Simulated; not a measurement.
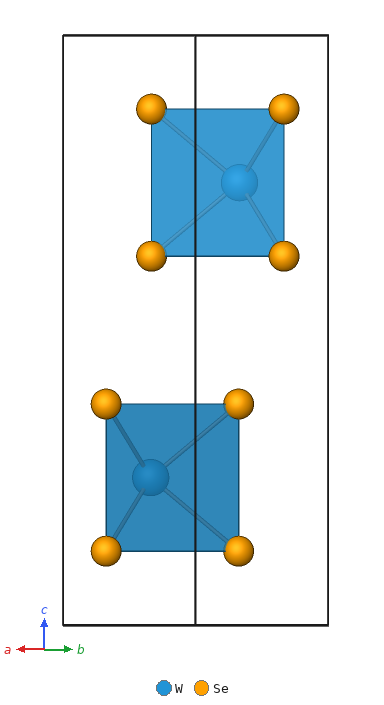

Polyhedral model, viewed along [110]. The frame is the unit cell; atoms at its boundary are shown with their periodic copies. Some neighbours outside the box are added.

Cell parameters: a = 3.451 Å, b = 3.338 Å, c = 13.150 Å, α = 90.00°, β = 90.00°, γ = 121.12°.

The composition is WSe₂.

To which atoms is each W bonded?

Answer. Each W has six Se in a trigonal prismatic arrangement at about 2.5 Å. Some metal-metal contacts may not be counted.

What do the bonds build: molecules, chains, layers or a framework?

Answer. The contacts within bonding distance build WSe2 layers parallel to (001).

From which higher-symmetry structure does this one deviate slightly?

Answer. Strictly the space group is Cmcm (No. 63, within 0.01 Å). It is a distorted form of a primitive hexagonal structure, space group P6_3/mmc (No. 194) within 0.25 Å: 2H molybdenite (MoS₂) type.

What are the polyhedra, and do they share corners, edges or faces?

Answer. The polyhedra are WSe6 trigonal prisms; they share edges.

The structure comes from a structure listed in the Materials Project. The cell was then strained or its atoms displaced on purpose. It was run through an electronic-structure code as a DFT input.

Cost: the r2SCAN single point behind this (6 atoms in its input) took 22 s of wall time on 4 threads of Arm Neoverse V1, with a peak memory of 1 GiB. The command was `dft run input.yaml --threads 4 --pin off --max-ram 5529MiB --backend cpu --events-out ev --progress --plain --runs-dir out`. The host was shared with other jobs. The program was a development build.
